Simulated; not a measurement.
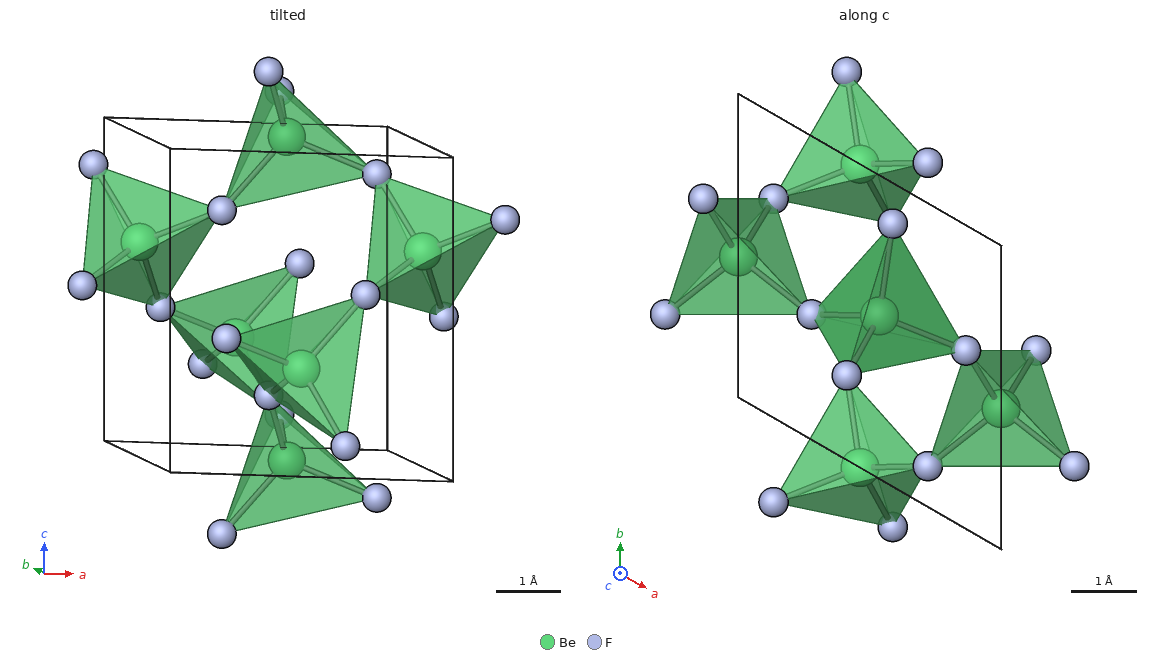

An orthographic polyhedral view of the structure, slightly off an axis and along the c axis. The lines enclose the conventional unit cell; boundary atoms appear with their images. Some neighbours outside the box are added.

BeF₂, space group P3_121 (No. 152), a = 4.680 Å, b = 4.680 Å, c = 5.138 Å, α = 90.00°, β = 90.00°, γ = 120.00°. Its origin is an entry, possibly a prediction, of the Crystallography Open Database. Earlier steps of the study, as a rule a relaxation of our own, may have changed the cell and positions, so they can lie some per cent off the listed ones. A calculation with the program used it as input.

This one geometry was computed with an electronic-structure code (DFT, plane waves, PAW) at four levels of theory: HSE06, PBE0, r2SCAN and PBE. It was relaxed beforehand with r2SCAN.

### Which level gives the highest pressure at this volume, and what does that say about its equilibrium volume?

Highest: PBE (3.8 GPa), which points to the largest equilibrium volume. Lowest, with the smallest volume: r2SCAN (0.0 GPa). Levels within 0.5 GPa of each other can't be told apart.

### How does the band gap change with the level of theory?

PBE: a gap of 8.63 eV, indirect; r2SCAN: a gap of 9.43 eV, indirect; HSE06: a gap of 10.91 eV, indirect; PBE0: a gap of 11.69 eV, indirect.

### Collect the results in a table.

| level | cutoff (eV) | k-mesh of the run's cell | gap (eV) | pressure (GPa) |
| --- | --- | --- | --- | --- |
| HSE06 | 420 | 6×6×4 | 10.91 | 0.6 |
| PBE0 | 420 | 6×6×4 | 11.69 | 0.6 |
| r2SCAN | 500 | 6×6×6 | 9.43 | 0.0 |
| PBE | 420 | 6×6×6 | 8.63 | 3.8 |

Gaps are taken on the k-mesh, the band path or extra points of each run.

Wall-clock times with 9 atoms in the input: PBE band structure, 7.9 s on 2 threads; r2SCAN single point, 8.2 s on 2 threads; PBE0 single point, 48 s on one NVIDIA H100 GPU, with 2 threads; HSE06 single point, 87 s on one NVIDIA H100 GPU, with 2 threads. They ran on 2 threads of AMD EPYC 7R13 (Zen 3), plus one NVIDIA H100 GPU for 2 of the runs. Each time covers all that its run computed. The hosts were shared, and the program was a development build.
